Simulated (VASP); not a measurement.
System: Cu₃Al, space group Fm-3m (No. 225), 4 atoms in the primitive cell. The cell is scaled at fixed shape and fractional positions; at the middle volume, cubic a = 5.776 Å. VASP 6.6.1; PBE, VASP PAW PBE potentials, release 64 (Cu, Al), no spin polarisation, no spin-orbit coupling, 8×8×8 k mesh, 520 eV cutoff, Fermi-Dirac smearing of 0.05 eV.

It is a metal. At 12.04 Å³/atom some levels near the Fermi level are X single above at +2.00 eV, K single below at −0.77 eV and W double below at −1.99 eV (named by k point, degeneracy and side).

**How does each level move against the Fermi level from 11.32 Å³/atom to 12.77 Å³/atom?**

X single above goes from +2.16 to +1.86 eV, K single below goes from −0.88 to −0.69 eV and W double below goes from −2.09 to −1.91 eV.

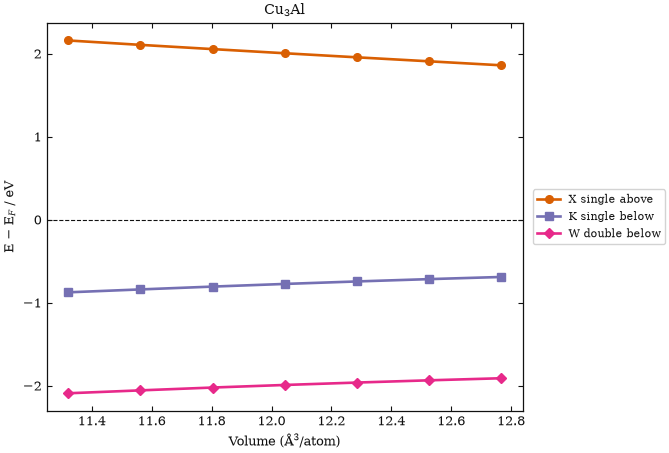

Levels at named k points against volume, from the Fermi level of each run. Each is named by its point, its degeneracy (spin aside) and its side of the Fermi level at the middle volume, where it is the nearest level on that side.

| volume | X single above (eV) | K single below (eV) | W double below (eV) |
| --- | --- | --- | --- |
| 11.32 Å³/atom | 2.16 | −0.88 | −2.09 |
| 11.56 Å³/atom | 2.11 | −0.84 | −2.06 |
| 11.80 Å³/atom | 2.06 | −0.81 | −2.02 |
| 12.04 Å³/atom | 2.00 | −0.77 | −1.99 |
| 12.28 Å³/atom | 1.96 | −0.74 | −1.96 |
| 12.53 Å³/atom | 1.91 | −0.72 | −1.94 |
| 12.77 Å³/atom | 1.86 | −0.69 | −1.91 |

The cell comes from a database of computed structures, and whether it is the stable form of this composition wasn't checked. The Fermi level is that of this mesh and smearing. The pressure runs from 18 to −2 GPa along the series.

Wall time of the runs with 4 atoms in the input: PBE equation of state (6 runs), 16 to 21 s each; PBE single point, 21 s. They ran on one MPI rank of Intel Xeon 6975P-C (Granite Rapids). Launch command: `mpirun -np 1 vasp_std > vasp.out`. Each time covers all that its run computed. The hosts were shared with other jobs.
